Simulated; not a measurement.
A periodic structure is given below.

```
Sc Ga
1.0
     4.00809    0.00000    0.00000
     0.00000    4.00809    0.00000
     0.00000    0.00000    4.00809
Sc Ga
1 3
Direct
  0.00000 0.00000 0.00000
  0.00000 0.50000 0.50000
  0.50000 0.00000 0.50000
  0.50000 0.50000 0.00000
```

Q: What does this file describe?

A: Its composition is ScGa3. Its lattice is primitive cubic, its space group Pm-3m (No. 221). The structure type is Cu₃Au (L1₂) type. Cell content 1 Sc, 3 Ga; Z = 1. Each Sc atom is coordinated by twelve Ga in a cuboctahedral arrangement at 2.83 Å. Ga is coordinated by eight Ga and four Sc in a cuboctahedral arrangement (2.83 Å to Ga, 2.83 Å to Sc). The bonds build a three-dimensional framework.

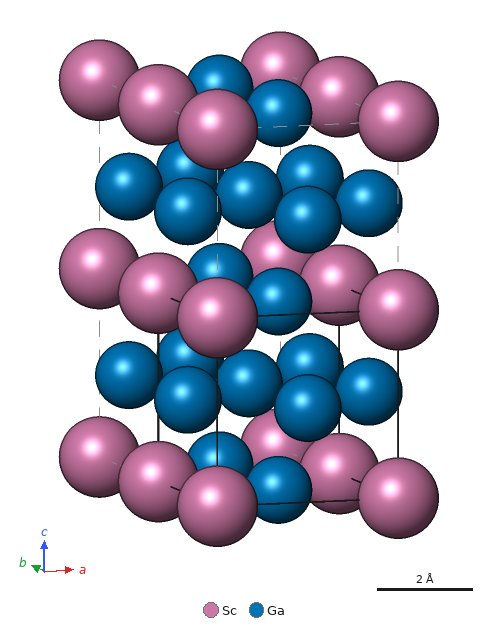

Crystal structure, spheres-only style, seen slightly off an axis. The solid frame is a single conventional unit cell within a 1×2×2 block.

The structure comes from a structure as deposited in the Crystallography Open Database. Later steps of the study changed the cell or its atoms. An electronic-structure calculation with the program was run on it.

The PBEsol single point behind this (4 atoms in its input) took 19 s of wall time on one thread of Arm Neoverse V1, with a peak memory of 0.44 GiB. Launch command: `dft run input.yaml --threads 1 --pin off --max-ram 2560MiB --backend cpu --events-out ev --progress --plain --runs-dir out`. The host was shared, and the program was a development build.
